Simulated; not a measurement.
# BaO2: short molecular dynamics, part 2 of 2

This session takes BaO2 and sets out to follow short trajectories in a supercell.

DFT PBEsol, scalar-relativistic, plane waves, PAW. The steps go on from the part before.

**3. Molecular dynamics, 450 K**

25 steps of 2 fs with a Langevin thermostat, velocities drawn for 450 K, at 1.01 times the reference volume.

Contents of input.yaml:

```yaml
crystal:
  lattice:
    - [1.9071149966, -5.7213449897, 3.4005602156]
    - [1.9071149966, 5.7213449897, 3.4005602156]
    - [-7.6284599862, 0.0, 0.0]
  atoms:
    - { symbol: Ba, position: [0.0, 0.0, 0.5] }
    - { symbol: Ba, position: [0.6666666667, 0.3333333333, 0.5] }
    - { symbol: Ba, position: [0.0, 0.0, 0.0] }
    - { symbol: Ba, position: [0.6666666667, 0.3333333333, 0.0] }
    - { symbol: Ba, position: [0.3333333333, 0.6666666667, 0.5] }
    - { symbol: Ba, position: [0.3333333333, 0.6666666667, 0.0] }
    - { symbol: O, position: [0.3907, 0.3907, 0.69535] }
    - { symbol: O, position: [0.0573666667, 0.7240333333, 0.69535] }
    - { symbol: O, position: [0.3907, 0.3907, 0.19535] }
    - { symbol: O, position: [0.0573666667, 0.7240333333, 0.19535] }
    - { symbol: O, position: [0.7240333333, 0.0573666667, 0.69535] }
    - { symbol: O, position: [0.7240333333, 0.0573666667, 0.19535] }
    - { symbol: O, position: [0.6093, 0.6093, 0.80465] }
    - { symbol: O, position: [0.2759666667, 0.9426333333, 0.80465] }
    - { symbol: O, position: [0.6093, 0.6093, 0.30465] }
    - { symbol: O, position: [0.2759666667, 0.9426333333, 0.30465] }
    - { symbol: O, position: [0.9426333333, 0.2759666667, 0.80465] }
    - { symbol: O, position: [0.9426333333, 0.2759666667, 0.30465] }
basis:
  ecutwfc: 420
kpoints:
  mp_grid: { grid: [2, 2, 2], shift: [0.5, 0.5, 0.5] }
hamiltonian:
  xc: pbesol
scf:
  occupations: { method: fermi_dirac, width: 0.0388 }
  lower_state_search: "off"
  convergence: { dr2_threshold: 1.0e-07 }
output:
  forces: true
  stress: true
md:
  timestep: 2.0
  n_steps: 25
  ensemble: nvt_langevin
  temperature: 450.0
  initial_velocities: maxwell_boltzmann
  seed: 20113
  friction: 0.02
```

Started as:

```
$ dft run input.yaml --threads 4 --pin off --max-ram 5120MiB --backend cpu --events-out ev --progress --plain --runs-dir out
```

Output:

```text
Warning: md: disabling space-group detection — thermal motion breaks the input geometry's symmetry, so no spatial operation reduces the k-mesh or symmetrises the density; time reversal is kept, so that k and −k are solved as one point where they differ and the mesh holds both, and exact exchange and, on two spinor components, a DFT+U term hold to it where the run has them: on two components no moment then forms, and a state that bears one, which a typed moment (crystal.atoms[].spin; refused beside efield: under a hybrid functional) reaches, can lie lower, under hf by electronvolts; crystal.symmetry.detect: false (a key that needs symmetry detection or time reversal refuses this as the deck is read) with time_reversal: false beside it drops time reversal too
Warning: output.stress: scf.convergence.dr2_threshold = 1e-7 eV (the SCF's general default) is looser than the 1.8e-9 eV advised for a printed stress (1e-10 eV for each atom of the cell: 18). What an SCF threshold leaves in a stress goes as its square root, and in the free energy as the threshold itself, and one threshold admits the most on a small cell: of the crystals measured, under no hybrid functional and no lock of the moments, on runs that ended without the residual-converged pass, on stresses that held no estimate of that error, the worst erred by over 100 MPa in a component at 1e-7 eV an atom and by under 5 at 1e-10. Set scf.convergence.dr2_threshold to 1.8e-9 eV or tighter. The threshold is an SCF's pass mark: one that does not reach it within its budget of iterations ends unconverged, or closes short of it on a stop that the run arms, and scf.convergence.dr2_threshold's page says what that costs each kind of run
Warning: RAYON_NUM_THREADS=4 ignored (pool sized by the plan → 4); use --threads N
Engine: dft, x86_64-unknown-linux-gnu
Pseudopotentials: kind: paw
Pseudopotential: Ba, paw, valence charge 10, recommended cutoff 420 eV (normal), Ba.paw
Pseudopotential: O, paw, valence charge 6, recommended cutoff 420 eV (normal), O.paw
Functional definition: PBEsol
  exchange = pbesol_x
  correlation = pbesol_c
Crystal: 18 atoms, lattice volume = 296.835 Å³
Basis set: ecut = 420 eV, 5805 PW (Γ), exchange–correlation on 96×96×108 points (8 copies of the dense FFT grid, shifted against one another)
Bands: 84, of which v1, the nominal top of the filled ones, is band 66 counted from 1 (65 counted from 0)
Symmetry: 1 space group operations
k-points: 4 of 8 (time reversal used)
Non-local potential: Ba, projectors of the file, l = 0: 3, l = 1: 2, l = 2: 2, l = 3: 2
Non-local potential: O, projectors of the file, l = 0: 2, l = 1: 2, l = 2: 1
PAW form: soft (Blöchl's): semilocal exchange-correlation on the pseudo side does not see the compensation charge
PAW frozen core: Ba, regenerated for the run's functional, and the local potential with it (the file was generated under x = pbe(κ = 0.804, μ = 0.2195149727645171), c = pbe(β = 0.06672455060314922))
PAW frozen core: O, regenerated for the run's functional, and the local potential with it (the file was generated under x = pbe(κ = 0.804, μ = 0.2195149727645171), c = pbe(β = 0.06672455060314922))
PAW one-centre angular grid: Ba, 194 points (default); XC on 64 Gauss nodes
PAW one-centre angular grid: O, 110 points (default); XC on 64 Gauss nodes
Initial density: superposition of atomic densities (neutral atoms: chi_scale 0, normalization atom), corrected by the library's trained network
Initial wavefunctions: pseudopotential atomic-orbital guess
Functional: x = pbesol(κ = 0.804, μ = 0.12345679012345678), c = pbesol(β = 0.046)
SCF iter   1: F=—  HF=-41910.853830 eV  |F-HF|=—  |Δ(HF+E_count)|=         —  Δρ=1.48e-2  dr2=5.24e-1  ethr=1.77e-3  ⟨swp⟩=7.0  Hψ=1644  notcnv=0  defer=8
preconditioner: auto → Resta (q_TF=auto, 2.384 Å⁻¹)  ε∞=4.2  [insulator: Δε(μ)=2.601 eV  Ē_g=13.251 eV  σ=0.039 eV  W_gap=1.00  n_scr=66 (ndim 8)  ℏωp=23.6 eV  f_vac=0.008  D(μ)=0.00/eV (n_scr^D=0)  ε∞_Penn≈4.2]
SCF iter   2: F=—  HF=-41910.725182 eV  |F-HF|=—  |Δ(HF+E_count)|=   1.29e-1  Δρ=3.03e-3  dr2=2.70e-2  ethr=3.97e-4  ⟨swp⟩=3.0  Hψ=542  notcnv=0  defer=48
SCF iter   3: F=—  HF=-41910.724492 eV  |F-HF|=—  |Δ(HF+E_count)|=   6.90e-4  Δρ=1.15e-3  dr2=2.57e-3  ethr=2.05e-5  ⟨swp⟩=2.0  Hψ=432  notcnv=0  defer=48
SCF iter   4: F=—  HF=-41910.725964 eV  |F-HF|=—  |Δ(HF+E_count)|=   1.47e-3  Δρ=1.20e-4  dr2=5.12e-5  ethr=1.94e-6  ⟨swp⟩=3.0  Hψ=582  notcnv=0  defer=48
SCF iter   5: F=—  HF=-41910.725824 eV  |F-HF|=—  |Δ(HF+E_count)|=   1.39e-4  Δρ=3.13e-5  dr2=2.31e-6  ethr=3.88e-8  ⟨swp⟩=2.0  Hψ=524  notcnv=0  defer=48
SCF iter   6: F=—  HF=-41910.725826 eV  |F-HF|=—  |Δ(HF+E_count)|=   1.38e-6  Δρ=7.47e-6  dr2=1.37e-7  ethr=1.75e-9  ⟨swp⟩=2.0  Hψ=453  notcnv=0  defer=48
SCF iter   7: F=-41910.725826 eV  HF=-41910.725826 eV  |F-HF|=1.59e-9  |Δ(HF+E_count)|=   7.98e-8  Δρ=1.55e-6  dr2=4.81e-9  ethr=7.58e-11  ⟨swp⟩=4.5  Hψ=1118  notcnv=0
SCF 1 converged in 7 iterations: F = -41910.725826 eV  dr2 = 4.81e-9
md step     0: t =     0.00 fs  T =   425.0 K  F+E_penalty+E_count = -41910.72582582 eV  E_kin = 0.988839 eV  P_inst = -2.2046 GPa  (7 SCF iters)
[... 11 lines left out ...]
md step     1: t =     2.00 fs  T =   404.5 K  F+E_penalty+E_count = -41910.71206046 eV  E_kin = 0.941075 eV  P_inst = -2.1224 GPa  (6 SCF iters)
[... 9 lines left out ...]
md step     2: t =     4.00 fs  T =   377.3 K  F+E_penalty+E_count = -41910.66854675 eV  E_kin = 0.877964 eV  P_inst = -1.9815 GPa  (6 SCF iters)
[... 1 line left out ...]
md step     3: t =     6.00 fs  T =   357.1 K  F+E_penalty+E_count = -41910.61071941 eV  E_kin = 0.830837 eV  P_inst = -1.8259 GPa  (6 SCF iters)
md step     4: t =     8.00 fs  T =   403.1 K  F+E_penalty+E_count = -41910.56706849 eV  E_kin = 0.937930 eV  P_inst = -1.6532 GPa  (6 SCF iters)
md step     5: t =    10.00 fs  T =   369.2 K  F+E_penalty+E_count = -41910.54686049 eV  E_kin = 0.859114 eV  P_inst = -1.5796 GPa  (5 SCF iters)
md step     6: t =    12.00 fs  T =   367.4 K  F+E_penalty+E_count = -41910.54057435 eV  E_kin = 0.854716 eV  P_inst = -1.4455 GPa  (5 SCF iters)
md step     7: t =    14.00 fs  T =   384.8 K  F+E_penalty+E_count = -41910.53068745 eV  E_kin = 0.895334 eV  P_inst = -1.2695 GPa  (5 SCF iters)
md step     8: t =    16.00 fs  T =   412.4 K  F+E_penalty+E_count = -41910.50633645 eV  E_kin = 0.959551 eV  P_inst = -1.1290 GPa  (5 SCF iters)
md step     9: t =    18.00 fs  T =   361.5 K  F+E_penalty+E_count = -41910.46039969 eV  E_kin = 0.841062 eV  P_inst = -1.0697 GPa  (5 SCF iters)
md step    10: t =    20.00 fs  T =   314.4 K  F+E_penalty+E_count = -41910.40721292 eV  E_kin = 0.731446 eV  P_inst = -0.9944 GPa  (6 SCF iters)
md step    11: t =    22.00 fs  T =   278.6 K  F+E_penalty+E_count = -41910.34752986 eV  E_kin = 0.648288 eV  P_inst = -0.9034 GPa  (5 SCF iters)
md step    12: t =    24.00 fs  T =   274.6 K  F+E_penalty+E_count = -41910.28795721 eV  E_kin = 0.639017 eV  P_inst = -0.8051 GPa  (5 SCF iters)
md step    13: t =    26.00 fs  T =   230.5 K  F+E_penalty+E_count = -41910.24285550 eV  E_kin = 0.536279 eV  P_inst = -0.7974 GPa  (5 SCF iters)
md step    14: t =    28.00 fs  T =   235.0 K  F+E_penalty+E_count = -41910.21313944 eV  E_kin = 0.546701 eV  P_inst = -0.7839 GPa  (5 SCF iters)
md step    15: t =    30.00 fs  T =   260.5 K  F+E_penalty+E_count = -41910.19902107 eV  E_kin = 0.605998 eV  P_inst = -0.8013 GPa  (5 SCF iters)
md step    16: t =    32.00 fs  T =   279.6 K  F+E_penalty+E_count = -41910.20506654 eV  E_kin = 0.650584 eV  P_inst = -0.8496 GPa  (5 SCF iters)
md step    17: t =    34.00 fs  T =   284.8 K  F+E_penalty+E_count = -41910.21318033 eV  E_kin = 0.662678 eV  P_inst = -0.8661 GPa  (5 SCF iters)
md step    18: t =    36.00 fs  T =   282.1 K  F+E_penalty+E_count = -41910.20222123 eV  E_kin = 0.656421 eV  P_inst = -0.8706 GPa  (5 SCF iters)
md step    19: t =    38.00 fs  T =   289.4 K  F+E_penalty+E_count = -41910.17537760 eV  E_kin = 0.673446 eV  P_inst = -0.8476 GPa  (5 SCF iters)
md step    20: t =    40.00 fs  T =   276.4 K  F+E_penalty+E_count = -41910.14015887 eV  E_kin = 0.643156 eV  P_inst = -0.8214 GPa  (6 SCF iters)
md step    21: t =    42.00 fs  T =   282.3 K  F+E_penalty+E_count = -41910.10952585 eV  E_kin = 0.656706 eV  P_inst = -0.7796 GPa  (5 SCF iters)
md step    22: t =    44.00 fs  T =   265.7 K  F+E_penalty+E_count = -41910.07915137 eV  E_kin = 0.618255 eV  P_inst = -0.7278 GPa  (5 SCF iters)
md step    23: t =    46.00 fs  T =   267.6 K  F+E_penalty+E_count = -41910.06257850 eV  E_kin = 0.622658 eV  P_inst = -0.6445 GPa  (5 SCF iters)
md step    24: t =    48.00 fs  T =   296.8 K  F+E_penalty+E_count = -41910.07960755 eV  E_kin = 0.690612 eV  P_inst = -0.5003 GPa  (5 SCF iters)
[... 9 lines left out ...]
md step    25: t =    50.00 fs  T =   294.1 K  F+E_penalty+E_count = -41910.11564480 eV  E_kin = 0.684303 eV  P_inst = -0.3374 GPa  (6 SCF iters)
SCF converged after 6 iterations
Free energy (F): -41910.115645 eV
Harris-Foulkes:  -41910.115645 eV  (|F-HF|=1.12e-8)
Internal energy: -41910.115645 eV  (E = F + TS)
E sigma→0 (E₀):  -41910.115645 eV
Fermi energy:    9.880162 eV
--- Per-component energies (eV) ---
  E_band       = -188.327927
  E_kinetic    = 3105.108348
  E_local      = -5834.269340  (includes V_loc(G=0)·N_el)
  E_nonlocal   = 932.151823
  E_hartree    = 2095.952635
  E_xc         = -1881.286167
  E_vxc        = -1943.016395  (∫ρ·V_xc dr)
  E_paw        = -32662.848464  (= ΣΔE_a)
  E_vpaw       = -640.246880  (= ΣTr[D̂ρ^β])
  E_aug_tail   = 0.028468  (compensation charges beyond the density's cutoff)
  E_ewald      = -7666.285002
  E_core_change = 1.332054  (= ΣΔE_core)
  E_smearing   = -0.000000  (= −TS)
  E_closure    = 0.000000  (closes the sum)
  Σ components = -41910.115645   (vs F -41910.115645, Δ=0.00e0)
--- Forces (eV/Å), atoms counted from 1 ---
  atom   1  Ba    -0.03521815    -0.26175286    -0.16547083
  atom   2  Ba     0.36838774    -0.38516481     0.27414126
  atom   3  Ba     0.11439782    -0.24453593     0.00841192
  atom   4  Ba    -0.06566468     0.31582584    -0.24256016
  atom   5  Ba     0.24140076    -0.18179408     0.37058964
  atom   6  Ba     0.25527115     0.01300856    -0.20287811
  atom   7  O      0.27100517     0.27311115     0.16684234
  atom   8  O      0.20703470     0.38567065    -1.32075613
  atom   9  O      0.09000174    -0.18629618    -0.17780492
  atom  10  O     -0.05337729     0.41374567     1.69956286
  atom  11  O     -0.39915457     0.11380481     0.06524371
  atom  12  O      0.48177619    -0.02488666    -0.14608118
  atom  13  O     -0.24026856     0.53240070    -0.06013727
  atom  14  O      0.11426674     0.23358646     1.24410039
  atom  15  O     -0.44627881    -0.69342869     0.11761324
  atom  16  O     -0.53754943    -0.22680529    -1.41975561
  atom  17  O     -0.31319210     0.11404583    -0.42263190
  atom  18  O     -0.05278155    -0.19053237     0.21149024
  max |Σ_I F_I| component: 8.05e-5 eV/Å
--- Stress (GPa, compression-positive) ---
       -0.175741       0.439948      -0.819252
        0.439948      -0.267554      -0.374950
       -0.819250      -0.374949      -1.307468
  P = ⅓ Tr σ = -0.5836 GPa (-5.836 kbar)
--- MD trajectory: 25 steps, t = 0.0 → 50.0 fs ---
  final state: T = 294.1 K   F+E_penalty+E_count = -41910.11564480 eV   E_kin = 0.684303 eV
```

It took 89 s on 4 threads of Intel Xeon Platinum 8259CL at 2.50GHz (Skylake/Cascade Lake), shared host; peak memory 0.91 GiB.

**4. Along the run**

Step by step (energy changes from step 0; pressure with its kinetic part):

```tsv
time (fs)	T (K)	potential (meV/atom)	pressure (GPa)
0.0	425	0.0	-2.2
2.0	404	0.8	-2.1
4.0	377	3.2	-2.0
6.0	357	6.4	-1.8
8.0	403	8.8	-1.7
10.0	369	9.9	-1.6
12.0	367	10.3	-1.4
14.0	385	10.8	-1.3
16.0	412	12.2	-1.1
18.0	362	14.7	-1.1
20.0	314	17.7	-1.0
22.0	279	21.0	-0.9
24.0	275	24.3	-0.8
26.0	230	26.8	-0.8
28.0	235	28.5	-0.8
30.0	260	29.3	-0.8
32.0	280	28.9	-0.8
34.0	285	28.5	-0.9
36.0	282	29.1	-0.9
38.0	289	30.6	-0.8
40.0	276	32.5	-0.8
42.0	282	34.2	-0.8
44.0	266	35.9	-0.7
46.0	268	36.8	-0.6
48.0	297	35.9	-0.5
50.0	294	33.9	-0.3
```

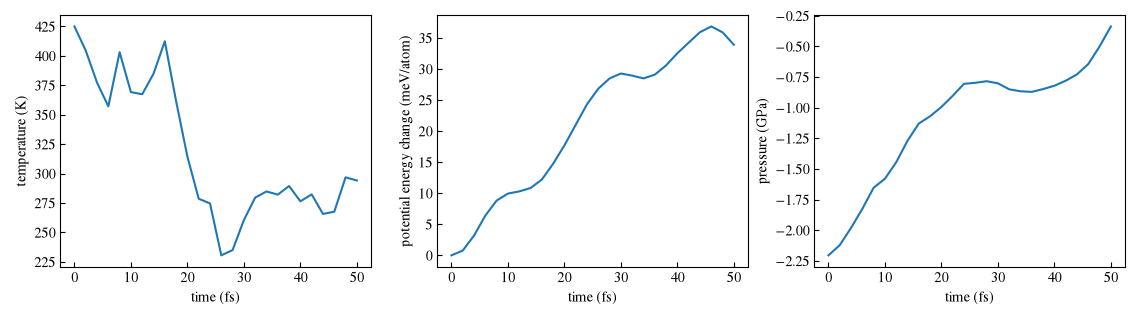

Traces against time.

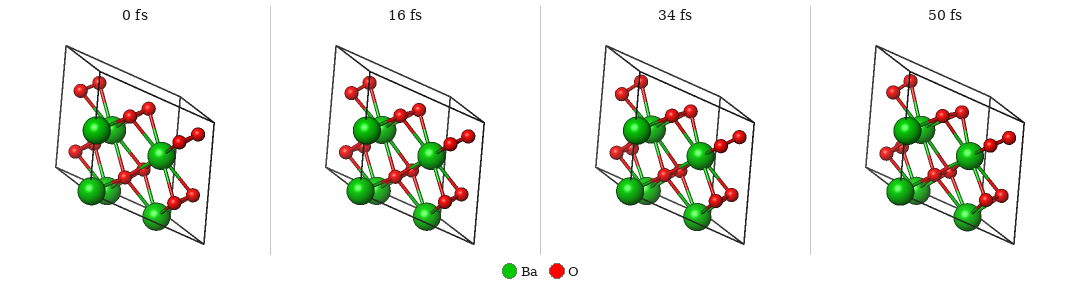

Four frames. Bonds are those of the first frame, kept until they stretch by 40 %. Each atom of the cell is drawn once.

Frames as positions (Å) and forces (eV/Å):

```xyz
18
Lattice="1.907 -5.721 3.401 1.907 5.721 3.401 -7.628 0.000 0.000" Properties=species:S:1:pos:R:3:forces:R:3 pbc="T T T" time_fs=34.0 T_K=285
Ba   -3.791    0.002    0.028    0.041   -0.484   -0.079
Ba   -1.918   -1.912    3.324    0.261   -0.118    0.103
Ba    0.019    0.067   -0.040    0.128   -0.239    0.120
Ba    1.923   -1.943    3.436   -0.093    0.251    0.036
Ba   -1.955    1.903    3.365    0.305   -0.197    0.128
Ba    1.902    1.905    3.381    0.152    0.023   -0.213
O    -3.911   -0.125    2.677    0.236    0.059    0.234
O    -3.676    3.675    2.622   -0.316    0.401    1.232
O    -0.100    0.067    2.692    0.016   -0.271   -0.308
O     0.032    3.727    2.655   -0.309   -0.001   -0.852
O    -3.611   -3.930    2.679   -0.488    0.286    0.546
O    -0.187   -3.935    2.631    0.533    0.162    0.413
O    -3.713   -0.163    4.145   -0.173    0.222   -0.260
O    -3.954    3.681    4.133    0.525    0.305   -0.998
O     0.169    0.213    4.126   -0.259   -0.609    0.177
O     0.280    3.882    4.061   -0.360    0.170    0.955
O    -3.667   -3.899    4.185   -0.332    0.169   -1.031
O    -0.010   -3.755    4.094    0.133   -0.128   -0.204
18
Lattice="1.907 -5.721 3.401 1.907 5.721 3.401 -7.628 0.000 0.000" Properties=species:S:1:pos:R:3:forces:R:3 pbc="T T T" time_fs=50.0 T_K=294
Ba   -3.793   -0.031    0.030   -0.035   -0.262   -0.165
Ba   -1.921   -1.891    3.290    0.368   -0.385    0.274
Ba    0.049    0.070   -0.016    0.114   -0.245    0.008
Ba    1.926   -1.970    3.429   -0.066    0.316   -0.243
Ba   -1.963    1.897    3.310    0.241   -0.182    0.371
Ba    1.897    1.928    3.381    0.255    0.013   -0.203
O    -3.921   -0.179    2.666    0.271    0.273    0.167
O    -3.745    3.678    2.729    0.207    0.386   -1.321
O    -0.116    0.072    2.686    0.090   -0.186   -0.178
O     0.030    3.655    2.566   -0.053    0.414    1.700
O    -3.632   -3.890    2.671   -0.399    0.114    0.065
O    -0.215   -3.905    2.678    0.482   -0.025   -0.146
O    -3.712   -0.276    4.126   -0.240    0.532   -0.060
O    -3.970    3.730    4.138    0.114    0.234    1.244
O     0.220    0.223    4.110   -0.446   -0.693    0.118
O     0.221    3.917    4.081   -0.538   -0.227   -1.420
O    -3.636   -3.903    4.155   -0.313    0.114   -0.423
O     0.054   -3.750    4.108   -0.053   -0.191    0.211
```

Pair distribution functions g(r) over the second half, up to half the cell's height:

```tsv
r (Å)	O-O	Ba-O
1.35	0.0	0.0
1.45	6.4	0.0
1.55	2.6	0.0
1.65	0.0	0.0
1.75	0.0	0.0
1.85	0.0	0.0
1.95	0.0	0.0
2.05	0.0	0.0
2.15	0.0	0.0
2.25	0.0	0.0
2.35	0.0	0.0
2.45	0.0	0.1
2.55	0.0	1.9
2.65	0.0	6.9
2.75	0.0	7.2
2.85	0.1	5.4
```

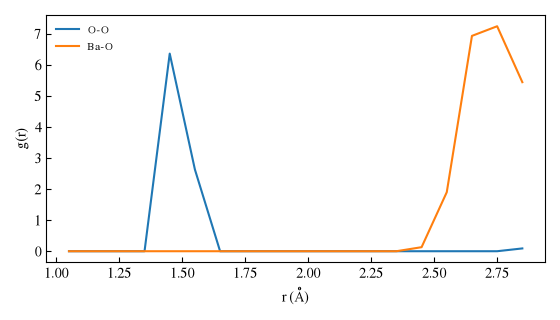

Pair distribution functions, second half of the run.

**5. Results**

This closing draws on all 2 parts.

| quantity | value |
| --- | --- |
| mean temperature, second half (450 K run) | 273 K, spread 20 K |
| mean pressure, second half (450 K run) | -0.7 GPa |
| mean potential energy above the perfect cell (450 K run) | 34 meV/atom |
| mean square move, first to last frame (450 K run) | Ba 0.01, O 0.04 Å² |

What this shows: Over the second half of the 450 K run the temperature averages 273 K, with a standard deviation of 20 K. Among the stored frames no atom gets farther than 0.3 Å from its first place (drift of the whole removed), against a shortest distance of 1.49 Å, so within this short run the atoms stay near their sites. Runs this short are not equilibrated, so the means are rough.
